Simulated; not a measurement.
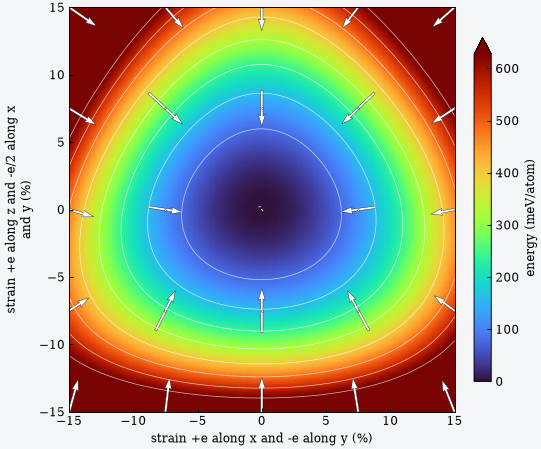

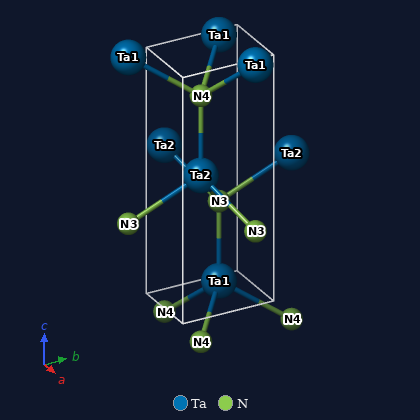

Energy landscape of TaN (P6_3mc, No. 186; 4 atoms in the cell). The energy is mapped over two homogeneous strains (x along [1 0 0], y along [1 2 0], z along [0 0 1] of the conventional cell). First axis: strain +e along x and -e along y. Second axis: strain +e along z and -e/2 along x and y. Nothing is relaxed (fractional coordinates fixed). The scan uses a 5 × 5 grid. Points are written as (first, second). Energies: meV/atom, counted from the lowest grid point. One point of the grid has a gap on the k-mesh. Level of theory: DFT PBE, scalar-relativistic, plane waves, PAW. Settings: cutoff 520 eV, k-mesh 15×15×8 in the order of the run's cell vectors, gaussian smearing 0.15 eV, no spin polarisation.

Drawn: a smooth colour map with a few white contour lines, dots at the grid points, arrows along the force (downhill), their lengths compressed, one colour for all values above the top of the scale. Between grid points the surface is interpolated. The second picture is the structure at the lowest point

### Summarise what can be read from the map.

The lowest grid point is at (0.0 %, 0.0 %). No other kind of well shows on this grid. The highest grid point, (−15.0 %, 15.0 %), lies 1223 meV/atom above the lowest. Round the minimum the two coordinates are nearly uncoupled.

The values on the grid:

```
second ↓, first →  −15.0  −7.5  0.0  7.5  15.0
             15.0   1223   626  437  609  1044
              7.5    748   274  123  270   663
              0.0    477   116    0  116   458
             −7.5    504   248  165  254   543
            −15.0    988   824  768  837  1082
```

Time for the 25 points that were run: 16 min on 2 threads of Arm Neoverse N1 (shared host).

PAW datasets: the set soft_1.
